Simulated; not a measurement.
```
CELL_PARAMETERS angstrom
3.69138 0.00000 0.00000
-1.84569 3.19683 0.00000
0.00000 0.00000 6.04108
ATOMIC_POSITIONS crystal
Zr 0.00000 0.00000 0.00000
S 0.33333 0.66667 0.23791
S 0.66667 0.33333 0.76209
```

Space group P-3m1; a cell that goes back to a database of computed crystals (as listed there, or changed since), not necessarily the ambient phase; computed pressure about 2 GPa in this cell.

The calculation used Kohn-Sham DFT of a periodic cell, revPBE, built-in PAW.

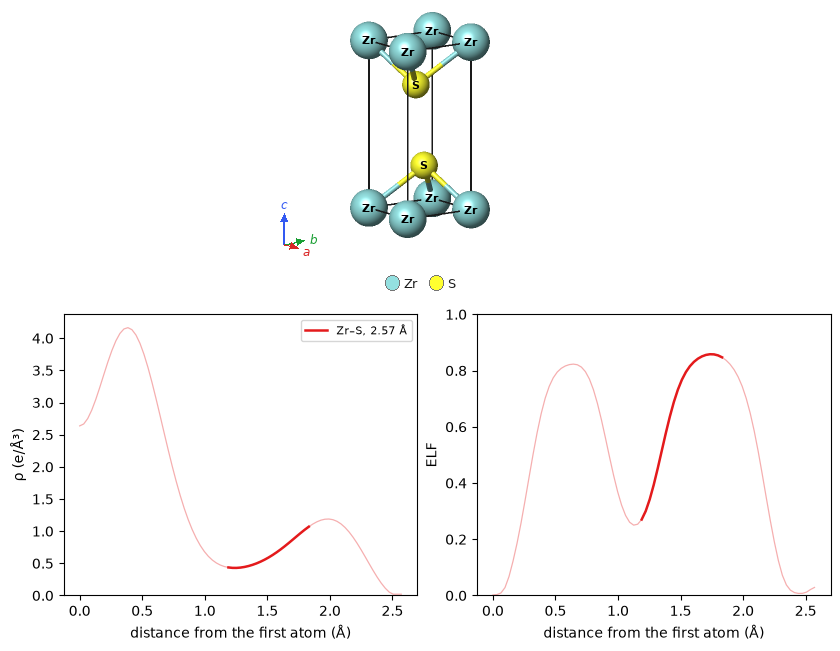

ZrS₂. Valence electron density and electron localisation function along straight lines between neighbouring atoms. Thin, pale parts lie inside the atomic spheres. The structure is drawn too.

The density is the valence pseudo-density of a PAW calculation; it isn't the true density close to the nuclei.

### What can be read from the curves?

Zr–S (2.57 Å): ρ is about 0.43 e/Å³ halfway; the ELF peaks at about 0.85 in the valence shell of S, 0.8 Å from its nucleus, and is about 0.40 at the midpoint.

Timing: the revPBE band structure behind this (3 atoms in its input) took 13 s on 2 threads of Intel Xeon at 2.5 GHz (Skylake/Cascade Lake), with a peak memory of 0.4 GiB. The host was shared with other jobs. The program was a development build.
